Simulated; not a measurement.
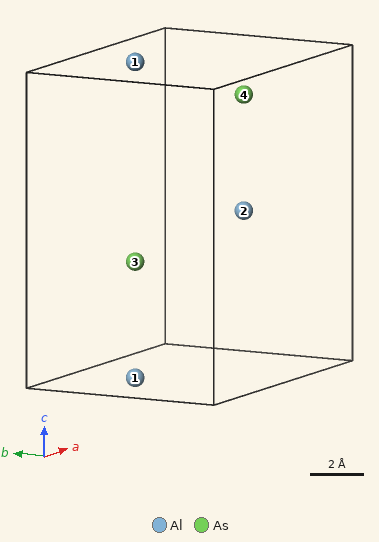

*The structure (ball-and-stick view of the cell of the calculation, seen at an oblique angle; atoms are numbered from 1 in the order of the input).*

## Single-point calculation of AlAs

The run: single-point calculation of AlAs (P6₃mc, 4 atoms in the cell). Method and program: DFT, PBE, plane waves, PAW.

The structure derives from a Materials Project entry. The run did not end well. Figures and captions count atoms from 1; the log counts them from 0 in places.

## Input file
```yaml
crystal:
  lattice:
    - [7.40849022, 0.0, 0.0]
    - [-3.70424511, 6.41594074, 0.0]
    - [0.0, 0.0, 12.73197947]
  atoms:
    - { symbol: Al, position: [0.3333333333, 0.6666666667, 0.0041587277] }
    - { symbol: Al, position: [0.6666666667, 0.3333333333, 0.5041587277] }
    - { symbol: As, position: [0.3333333333, 0.6666666667, 0.3718412723] }
    - { symbol: As, position: [0.6666666667, 0.3333333333, 0.8718412723] }
basis:
  ecutwfc: 420
kpoints:
  mp_grid: { grid: [12, 12, 4] }
hamiltonian:
  xc: pbe
scf:
  occupations: { method: gaussian, width: 0.02 }
  max_iter: 60
output:
  forces: true
  eigenvalues: true
  stress: true
```

Launched with:
```bash
dft run input.yaml --threads 1 --pin off --max-ram 2560MiB --backend cpu --events-out ev --progress --plain --runs-dir out
```

## The program's output
```
Engine: dft, x86_64-unknown-linux-gnu
Pseudopotentials: kind: paw
Pseudopotential: Al, paw, valence charge 3, recommended cutoff 420 eV (normal), Al.paw
Pseudopotential: As, paw, valence charge 15, recommended cutoff 420 eV (normal), As.paw
Functional definition: PBE
  parameter kappa = 0.804
  parameter beta = 0.06672455060314922
  exchange = pbe_x(kappa = kappa, mu = beta*pi^2/3)
  correlation = pbe_c(beta = beta)
Crystal: 4 atoms, lattice volume = 605.182 Å³
Basis set: ecut = 420 eV, 11863 PW (Γ), exchange–correlation on 100×100×180 points (8 copies of the dense FFT grid, shifted against one another)
Bands: 22, of which v1, the nominal top of the filled ones, is band 18 counted from 1 (17 counted from 0)
Symmetry: 12 space group operations
Space group: P63mc (ITA 186), of the structure as read, at distance tolerance 8.5e-5 Å
k-points: 57 of 576 (time reversal used)
Non-local potential: Al, projectors of the file, l = 0: 2, l = 1: 2, l = 2: 1
Non-local potential: As, projectors of the file, l = 0: 2, l = 1: 2, l = 2: 3, l = 3: 1
PAW form: soft (Blöchl's): semilocal exchange-correlation on the pseudo side does not see the compensation charge
PAW one-centre angular grid: Al, 110 points (default); XC on 64 Gauss nodes
PAW one-centre angular grid: As, 590 points (default); XC on 64 Gauss nodes
Initial density: superposition of atomic densities (neutral atoms: chi_scale 0, normalization atom), corrected by the library's trained network
Initial wavefunctions: pseudopotential atomic-orbital guess
Functional: x = pbe(κ = 0.804, μ = 0.2195149727645171), c = pbe(β = 0.06672455060314922)
SCF iter   1: F=—  HF=-10775.131014 eV  |F-HF|=—  |Δ(HF+E_count)|=         —  Δρ=6.32e-3  dr2=1.48e0  ethr=1.77e-3  ⟨swp⟩=5.9  Hψ=4746  notcnv=0
preconditioner: auto → LDOS  [metal: Δε(μ)=0.003 eV  Ē_g=2.096 eV  σ=0.020 eV  W_gap=0.08  n_scr=42 (ndim 8)  ℏωp=5.2 eV  f_vac=0.466  D(μ)=26.55/eV (n_scr^D=244)  β→1.0]
SCF iter   2: F=—  HF=-10774.774740 eV  |F-HF|=—  |Δ(HF+E_count)|=   3.56e-1  Δρ=4.29e-3  dr2=2.12e-1  ethr=1.77e-3  ⟨swp⟩=3.0  Hψ=2394  notcnv=0
SCF iter   3: F=—  HF=-10774.905610 eV  |F-HF|=—  |Δ(HF+E_count)|=   1.31e-1  Δρ=9.20e-3  dr2=6.40e-1  ethr=5.88e-4  ⟨swp⟩=2.0  Hψ=1938  notcnv=0  recentre
SCF iter   4: F=—  HF=-10774.803948 eV  |F-HF|=—  |Δ(HF+E_count)|=   1.02e-1  Δρ=1.29e-3  dr2=1.56e-2  ethr=5.88e-4  ⟨swp⟩=2.0  Hψ=1639  notcnv=0
SCF iter   5: F=—  HF=-10774.816345 eV  |F-HF|=—  |Δ(HF+E_count)|=   1.24e-2  Δρ=2.30e-3  dr2=4.71e-2  ethr=4.32e-5  ⟨swp⟩=2.3  Hψ=2056  notcnv=0
SCF iter   6: F=—  HF=-10774.812555 eV  |F-HF|=—  |Δ(HF+E_count)|=   3.79e-3  Δρ=2.05e-4  dr2=5.09e-4  ethr=4.32e-5  ⟨swp⟩=2.0  Hψ=1707  notcnv=0
SCF iter   7: F=—  HF=-10774.812549 eV  |F-HF|=—  |Δ(HF+E_count)|=   6.62e-6  Δρ=7.48e-5  dr2=5.06e-5  ethr=1.41e-6  ⟨swp⟩=2.7  Hψ=2337  notcnv=0
SCF iter   8: F=—  HF=-10774.812537 eV  |F-HF|=—  |Δ(HF+E_count)|=   1.22e-5  Δρ=2.93e-5  dr2=9.31e-6  ethr=1.41e-7  ⟨swp⟩=2.0  Hψ=2285  notcnv=0
```

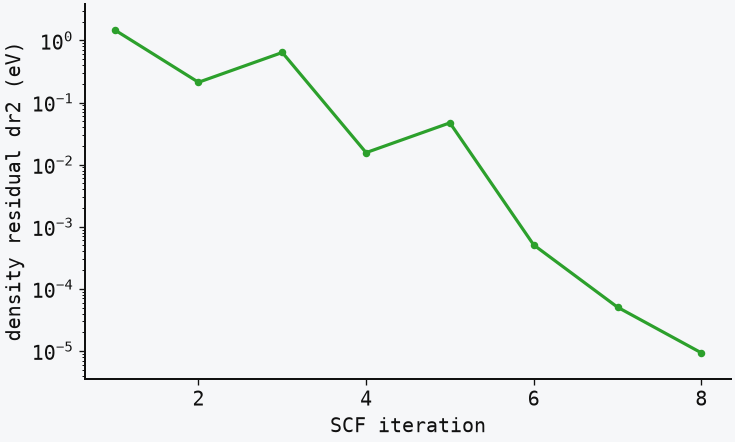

*Convergence of the self-consistent field: density residual dr2 against the SCF iteration.*

The run ended after 8 iterations.

## Outcome

- outcome: stopped at the time limit
- space group (tolerance 0.01 Å): P6₃mc (186)
- hardware: 1 thread of Intel Xeon @ 2.70GHz, 189 GiB of memory available, shared host
- wall time: 45 s
- peak memory: 0.95 GiB

## Diagnosis

This input holds a deliberate fault: a lattice typed in bohr (`crystal.lattice`). Numbers in bohr are read as ångström, so the cell is 1.89 times too large and the atoms hardly bond. The run was cut off by its time limit, so the output is incomplete.
